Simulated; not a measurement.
Read the following structure.

```
Si Mo
1.0
     4.51144    0.00000    0.00000
     0.00000    4.51462    0.00000
     0.00000    0.00000   26.05900
Si Mo
12 6
Cartesian
  0.0000 1.9353 7.4806
  0.0000 0.0137 8.8539
  2.2557 3.4072 9.3545
  2.2557 1.1483 10.7380
  0.0000 0.0047 11.4107
  0.0000 2.2579 12.6954
  2.2557 1.1169 13.3636
  2.2557 3.3702 14.6483
  0.0000 2.2265 15.3210
  0.0000 4.4823 16.7045
  2.2557 3.3612 17.2051
  2.2557 1.4395 18.5784
  2.2557 1.2042 8.2281
  0.0000 2.2678 10.1247
  2.2557 3.3908 12.0478
  0.0000 4.4986 14.0112
  2.2557 1.1071 15.9343
  0.0000 2.1707 17.8309
```

**Give a crystallographic description of this input.**

The compound is Si₂Mo. The cell has 18 atoms, namely 12 Si, 6 Mo. Neighbours within bonding distance: Si 4 to 10 (mean 8.5) and Mo 7 to 10 (mean 9.0). Some metal-metal contacts may not be counted.

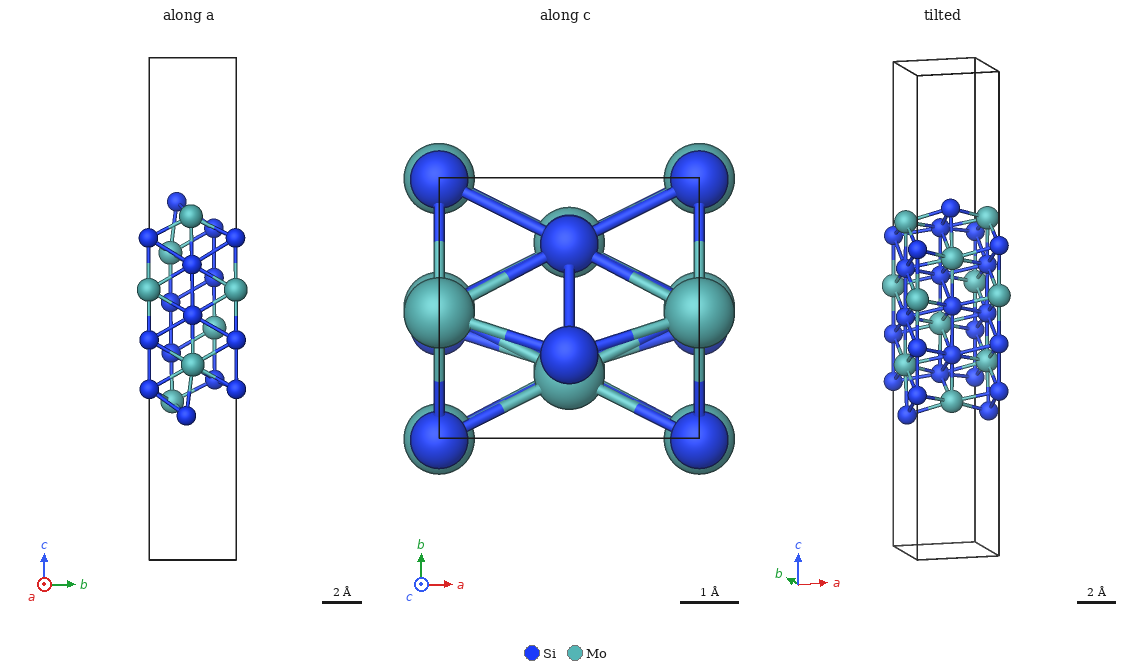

Ball-and-stick model, viewed along the a axis, along the c axis and slightly off an axis. The edges of the simulation cell are marked.

Provenance: a structure based on an entry of the Crystallography Open Database, from which, or from its relaxed cell, a slab was cut. The atoms were relaxed in a fixed cell with DFT PBEsol, scalar-relativistic, plane waves, PAW.

The PBEsol relaxation behind this (18 atoms in its input) took 15 min (wall time) on 2 threads of Arm Neoverse V1, with a peak memory of 1.4 GiB. Command: `dft run input.yaml --threads 2 --pin off --max-ram 5120MiB --backend cpu --events-out ev --progress --plain --runs-dir out`. The host was shared with other jobs. The program was a development build.
